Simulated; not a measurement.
MgO2: several calculations on one system

**1. Relaxation**

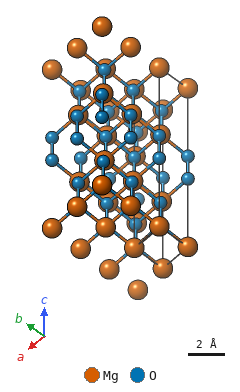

Starting structure of solid MgO$_{2}$ (set up in R-3m). A ball-and-stick model of the conventional cell (3 times the calculation's cell), repeated 2 × 3 × 1 with one cell outlined, seen from a free direction. Lengths and directions refer to the drawn axes.

Case: volume × 0.91, shape and atoms relaxed.

All numbers below come from an electronic-structure code, DFT PBEsol, scalar-relativistic, plane waves, PAW.

Input file:
```yaml
crystal:
  lattice:
    - [1.5281322944, 0.8822675915, 3.3797063649]
    - [-1.5281322944, 0.8822675915, 3.3797063649]
    - [0.0, -1.7645351831, 3.3797063649]
  atoms:
    - { symbol: Mg, position: [0.0, 0.0, 0.0] }
    - { symbol: O, position: [0.4291616525, 0.4291616525, 0.4291616525] }
    - { symbol: O, position: [0.5708383475, 0.5708383475, 0.5708383475] }
basis:
  ecutwfc: 420
kpoints:
  mp_grid: { grid: [12, 12, 12] }
hamiltonian:
  xc: pbesol
scf:
  occupations: { method: gaussian, width: 0.02 }
output:
  forces: true
  stress: true
  eigenvalues: true
relax:
  adjacent_minimum: "off"
  f_tol: 0.01
  max_steps: 30
  cell: { stress_tol: 0.1, fix: [volume] }
```

Launched with:
```bash
dft run input.yaml --threads 1 --pin off --max-ram 2560MiB --backend cpu --events-out ev --progress --plain --runs-dir out
```

Predict the outcome.

No atom moves by more than 0.005 Å relative to the cell. The drawn cell changes at constant volume: a = b 3.056 → 3.049 Å (−0.2 %), c 10.139 → 10.189 Å (+0.5 %). Near-neighbour distances that change, for instance: O2–O3 1.436 → 1.442 Å. The space group stays R-3m (No. 166). The energy falls by 1.3 meV per cell of the calculation in 4 accepted moves (6 points after the start). The largest force component goes from 0.17 to 0.00021 eV/Å. Pressure: 15.10 GPa at the start and 14.60 GPa at the end. The SCF was repeated twice at an unchanged geometry on a basis and grid sized afresh for the cell, which shifted the energy by 0.5 meV per cell of the calculation at most.

**2. Relaxation**

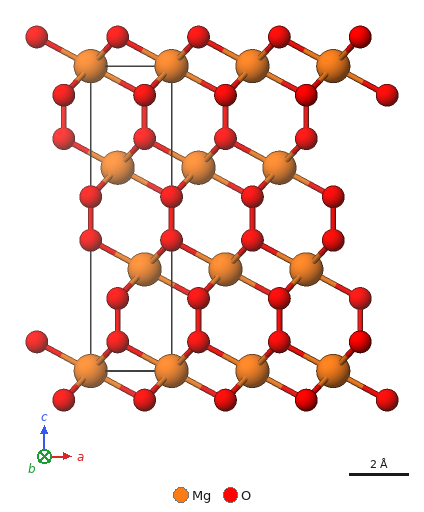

This is the input geometry for a relaxation of a crystal of MgO2 (set up in R-3m). Style: ball-and-stick. Shown: the conventional cell (3 times the calculation's cell), repeated 3 × 1 × 1 with one cell outlined, along the b axis. Lengths and directions refer to the drawn axes.

Level of theory: DFT PBEsol, scalar-relativistic, plane waves, PAW.

Input file:
```yaml
crystal:
  lattice:
    - [1.604761016, 0.9265092046, 3.4939788749]
    - [-1.604761016, 0.9265092046, 3.4939788749]
    - [0.0, -1.8530184092, 3.4939788749]
  atoms:
    - { symbol: Mg, position: [0.0, 0.0, 0.0] }
    - { symbol: O, position: [0.428786, 0.428786, 0.428786] }
    - { symbol: O, position: [0.571214, 0.571214, 0.571214] }
basis:
  ecutwfc: 420
kpoints:
  mp_grid: { grid: [12, 12, 12] }
hamiltonian:
  xc: pbesol
scf:
  occupations: { method: gaussian, width: 0.02 }
output:
  forces: true
  stress: true
  eigenvalues: true
  write_density: true
  write_potential: true
  elf: true
  volumetric_format: npy
relax:
  adjacent_minimum: "off"
  f_tol: 0.005
  max_steps: 80
  cell: { stress_tol: 0.05 }
```

Launched with:
```bash
dft run input.yaml --threads 1 --pin off --max-ram 2560MiB --backend cpu --events-out ev --progress --plain --runs-dir out
```

**Where does the relaxation end?**

The atoms keep their places relative to the cell (all moves are under 0.005 Å). The drawn cell changes as follows: a = b 3.210 → 3.168 Å (−1.3 %), c 10.482 → 10.372 Å (−1.0 %); the volume changes by −3.6 %. Near-neighbour distances that change, for instance: Mg1–O2 2.106 → 2.081 Å, O2–O3 1.493 → 1.470 Å. The space group stays R-3m (No. 166). After 5 accepted moves (7 points after the start) the energy has fallen by 6.1 meV per atom. Largest force component: 0.3 eV/Å at the start, 0.00016 eV/Å at the end. Pressure: −4.83 GPa at the start and −0.02 GPa at the end. At 2 points the geometry stayed and the basis and grid were re-selected for the new cell (energy shift of 1.6 meV per atom at most each time). The run took 36 s on 1 thread of Arm Neoverse V2, on a shared host, peak memory 0.36 GiB.

The end point in the same view:

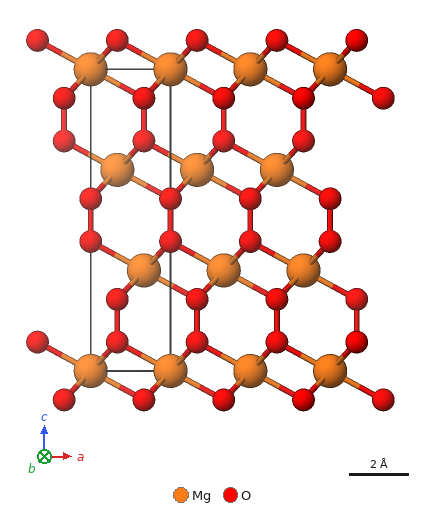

**3. A change**

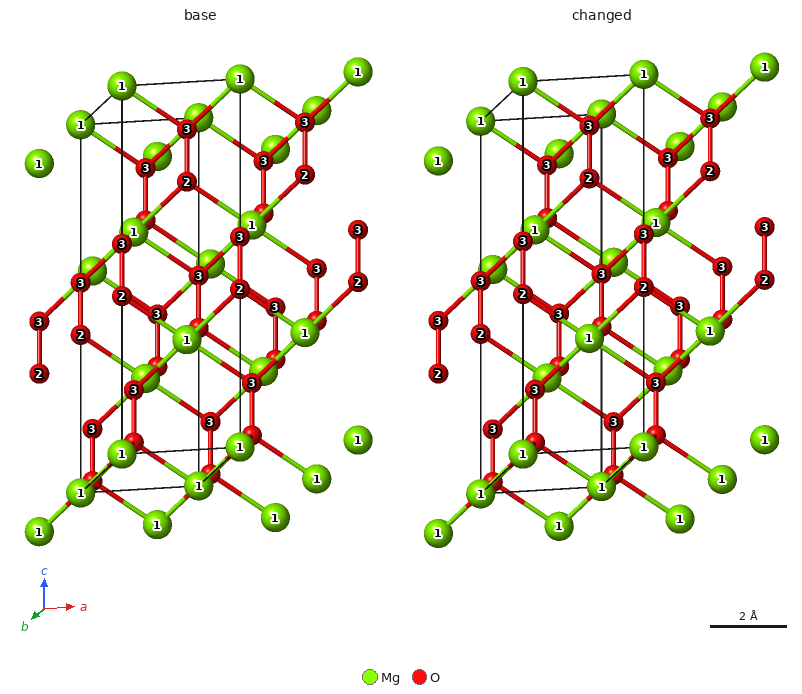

Left: crystalline MgO₂ (set up in R-3m). Right: the same structure after one change, at the same scale. Style: ball-and-stick. Shown: the conventional cell (3 times the calculation's cell), repeated 2 × 2 × 1 with one cell outlined, from a free direction. Lengths and directions refer to the drawn axes.

Computed with DFT PBEsol, scalar-relativistic, plane waves, PAW. Settings: plane-wave cutoff 420 eV; k-point mesh 12 × 12 × 12; occupations gaussian; smearing width 0.02 eV; no spin polarisation.

What was changed?

The volume is changed by +6.0 %. The cell's shape and the atoms are relaxed at that volume.

How do the computed properties respond?

The drawn cell changes as follows: a = b 3.168 → 3.242 Å (+2.3 %), c 10.372 → 10.497 Å (+1.2 %); the volume changes by +6.0 %. No atom moves by more than 0.005 Å relative to the cell. Among the bonded contacts that change: Mg–O 2.081 → 2.125 Å, O–O 1.470 → 1.485 Å. The space group stays R-3m (No. 166). The energy rises by 13.1 meV per atom. The pressure goes from 0.0 to −6.6 GPa.
